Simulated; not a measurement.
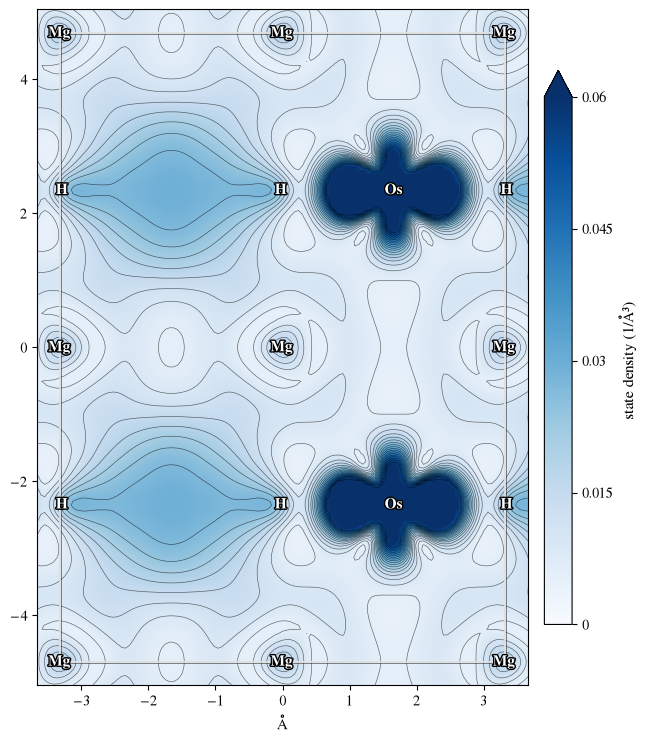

*Mg$_{2}$H$_{6}$Os. Density of the Kohn–Sham states from +3.4 to +4.0 eV about the valence-band maximum (the bottom of the conduction band), scaled to one electron a cell: a map on the (110) plane of the conventional cell.*

Space group Fm-3m; the calculation finds a residual pressure of about 3 GPa at this fixed cell. Spin-orbit coupling, left out here, splits and shifts the levels of such heavy elements, by tenths of an eV up to several eV. The cell comes from a database of computed structures, not from a measurement.

Level of theory: DFT PBE, scalar-relativistic, plane waves, PAW.

Core electrons are frozen (PAW), so the fields are smoothed inside the atomic spheres.

### Describe these states.

Löwdin projections on the PAW files' atomic orbitals give H 1s (35 %), Os 5d (35 %) and Mg 3s (30 %).
In space (atomic cells sized by Bader volumes) the density divides as H about 55 %, Os about 35 % and Mg about 15 %.

Timing: of two timed runs behind this (inputs of 9 atoms), the shorter took 5 s of wall time and the longer 54 s, on 2 threads of Arm Neoverse N1. The hosts were shared, and the program was a development build.
